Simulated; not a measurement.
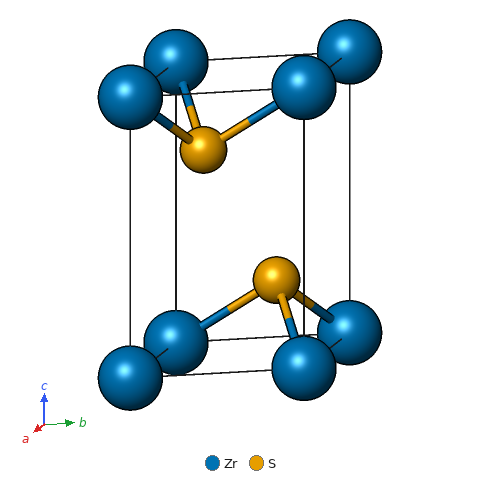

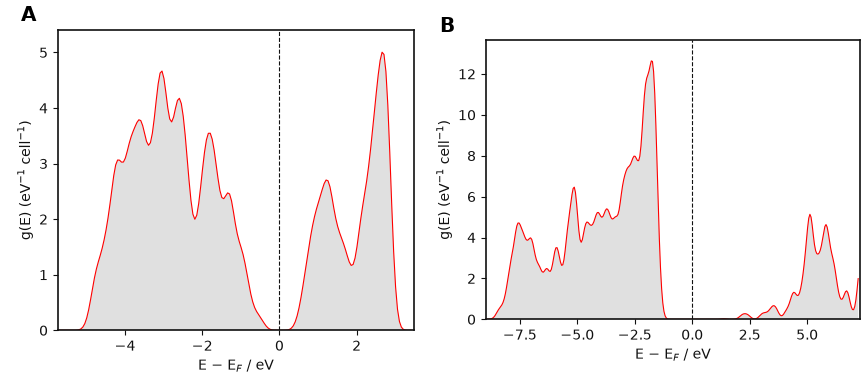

The first picture shows a structure, the second two computed total densities of states of different materials (energies from the Fermi level, put mid-gap where there is a gap; curves built from the levels of the k mesh are broadened by Gaussians of 0.3 to 0.4 eV). The structure was calculated with DFT, PBE, plane waves, PAW, no spin polarisation.

Q: Which plot belongs to the structure shown?

A: A. The structure is ZrS₂, space group P-3m1 (No. 164), 3 atoms in the cell, 1T (CdI2) bulk type, hydrostatic strain +1.0%, and the calculation gives a gap of 1.0 eV. The other plot: B is Ga₂O₃, space group R-3c, 10 atoms in the cell, uniaxial (z) strain +1.0% (PBE, gap 2.8 eV).

Timing: of two timed runs behind this (PBE single point; inputs of 3 to 10 atoms), the shorter took 1.9 s of wall time and the longer 3.8 s, on 2 threads of AMD EPYC 7R13 (Zen 3). The hosts were shared with other jobs. The program was a development build.
